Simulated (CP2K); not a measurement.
# A series of single points on I

System: I (I4/mmm, 1 atom in the cell).
Method: Kohn-Sham DFT of a periodic cell, PBE, GTH-PBE with UZH-TZVP basis, no spin polarisation (CP2K 2026.2).

The 6 runs differ only in the geometry, by an even scaling of the cell at fixed fractional positions. The structure derives from a Materials Project entry.

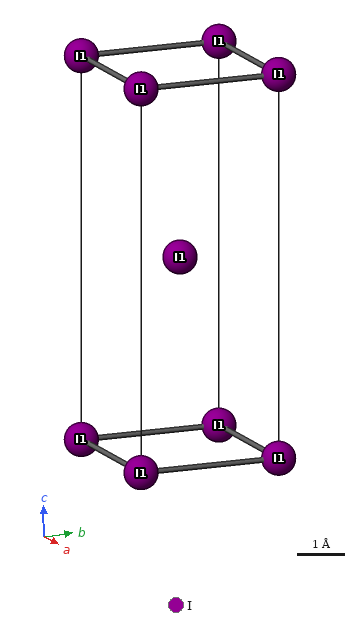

Figure 1. The structure of run 4 (ball-and-stick view of the cell 2 times as large as that of the calculation, set on its symmetry axes, seen slightly off an axis; atoms are numbered from 1 in the order of the input).

### Input of run 4
```
&GLOBAL
  PROJECT i_eos
  RUN_TYPE ENERGY_FORCE
  PRINT_LEVEL LOW
&END GLOBAL
&FORCE_EVAL
  METHOD QS
  STRESS_TENSOR ANALYTICAL
  &DFT
    BASIS_SET_FILE_NAME BASIS_MOLOPT_UZH
    POTENTIAL_FILE_NAME POTENTIAL_UZH
    WFN_RESTART_FILE_NAME previous-RESTART.kp
    &MGRID
      CUTOFF 450
      REL_CUTOFF 60
      NGRIDS 5
    &END MGRID
    &QS
      METHOD GPW
      EPS_DEFAULT 1.0E-10
    &END QS
    &KPOINTS
      SCHEME MONKHORST-PACK 11 11 11
      GAMMA_CENTERED T
      SYMMETRY T
      SYMMETRY_BACKEND SPGLIB
    &END KPOINTS
    &SCF
      SCF_GUESS RESTART
      EPS_SCF 1.0E-6
      MAX_SCF 100
      ADDED_MOS 8
      CHOLESKY OFF
      EPS_EIGVAL 1.0E-7
      &DIAGONALIZATION ON
        ALGORITHM STANDARD
      &END DIAGONALIZATION
      &MIXING ON
        METHOD BROYDEN_MIXING
        ALPHA 0.4
        BETA 1.5
        NBUFFER 8
      &END MIXING
      &SMEAR ON
        METHOD FERMI_DIRAC
        ELECTRONIC_TEMPERATURE [K] 580.226
      &END SMEAR
    &END SCF
    &XC
      &XC_FUNCTIONAL
        &GGA_X_PBE
        &END GGA_X_PBE
        &GGA_C_PBE
        &END GGA_C_PBE
      &END XC_FUNCTIONAL
    &END XC
    &PRINT
      &KPOINTS ON
      &END KPOINTS
      &MULLIKEN ON
      &END MULLIKEN
      &MO ON
        ENERGIES T
        OCCUPATION_NUMBERS T
        &EACH
          QS_SCF 0
        &END EACH
        ADD_LAST NUMERIC
      &END MO
    &END PRINT
  &END DFT
  &SUBSYS
    &CELL
      A 4.8715667075 0.0000000000 0.0000000000
      B 2.6949110201 4.0582775631 0.0000000000
      C -3.7832388638 -2.0291387815 2.3025771844
      PERIODIC XYZ
    &END CELL
    &COORD
      SCALED
      I   0.0000000000 0.0000000000 0.0000000000
    &END COORD
    &KIND I
      BASIS_SET TZVP-MOLOPT-PBE-GTH-q7
      POTENTIAL GTH-PBE-q7
    &END KIND
    &PRINT
      &ATOMIC_COORDINATES ON
      &END ATOMIC_COORDINATES
      &CELL ON
      &END CELL
    &END PRINT
  &END SUBSYS
  &PRINT
    &FORCES ON
    &END FORCES
    &STRESS_TENSOR ON
    &END STRESS_TENSOR
  &END PRINT
&END FORCE_EVAL
```

Command:
```bash
OMP_NUM_THREADS=1 cp2k.psmp -i i_eos.inp -o i_eos.out
```

Lattice vectors (Å) and fractional positions of run 4:
```
   4.871567    0.000000    0.000000
   2.694911    4.058278    0.000000
  -3.783239   -2.029139    2.302577
I   0.000000  0.000000  0.000000
```

Run 3 differs from it as follows:
```diff
-      A 4.8715667075 0.0000000000 0.0000000000
-      B 2.6949110201 4.0582775631 0.0000000000
-      C -3.7832388638 -2.0291387815 2.3025771844
+      A 4.8070350468 0.0000000000 0.0000000000
+      B 2.6592126310 4.0045192126 0.0000000000
+      C -3.7331238389 -2.0022596063 2.2720758819
```

### Results, with one run withheld

```csv
run,volume per atom (Å³),"free energy per atom, from the lowest run given (meV)",pressure (GPa)
1,41.952,29.01,2.51
2,42.845,16.93,1.84
3,43.737,?,?
4,45.522,0.25,0.25
5,46.415,0.00,−0.16
6,47.308,1.90,−0.52
```

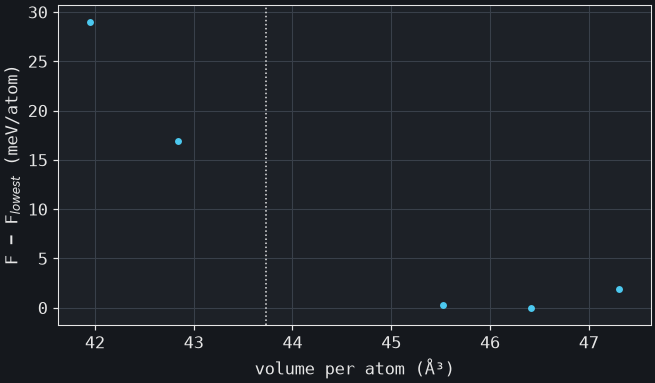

Figure 2. Free energy per atom of the runs given; the dotted line marks run 3.

What should run 3 give?

A cubic polynomial in V^(−2/3) (the Birch–Murnaghan form), fitted to the 5 runs given, misses them by under 0.01 meV per atom. With x = V^(−2/3) − 0.07936 Å⁻², it reads F = 2.5063 + 3506.4 x + 1.1615e+06 x² + 9.6565e+06 x³ (meV per atom). At run 3 it gives 8.38 meV per atom, and the run itself gives 8.38. The slope of the fit gives a pressure −dF/dV of 1.24 GPa there, and the run prints 1.24 GPa. The fit has its minimum at 46.063 Å³ per atom, where V d²F/dV² gives 20.9 GPa. Cell shape and fractional positions are held, so this is the stiffness under even scaling; the relaxed bulk modulus wasn't computed and can be far lower in a crystal of layers, chains or molecules like this one.

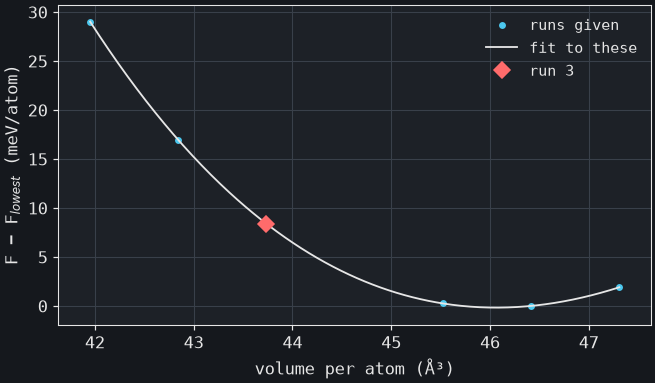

Figure 3. The fit and the withheld run.

### Some lines of the output (run 3)
```
[...]
 CELL| Volume [angstrom^3]:                                            43.737152
 CELL_REF| Volume [angstrom^3]:                                        43.737152
                        Smear method:                                FERMI_DIRAC
  Step     Update method      Time    Convergence         Total energy    Change
  Fermi energy:                                                 0.07375898232165
  Total energy:                                               -11.46033543084527
  Total energy (extrapolated to T->0):                        -11.46022433856246
 MO| E(Fermi):            0.073759 a.u.          2.007084 eV
 MO| Band gap:            0.386853 a.u.         10.526812 eV
```

Notes: The cell holds an odd number of electrons but the run has no spin polarisation.

Cost: 6 timed runs behind this (PBE single point) took 10 to 11 s of wall time each (median 11 s), on one thread of Arm Neoverse V1. The hosts were shared, so the times are rough.
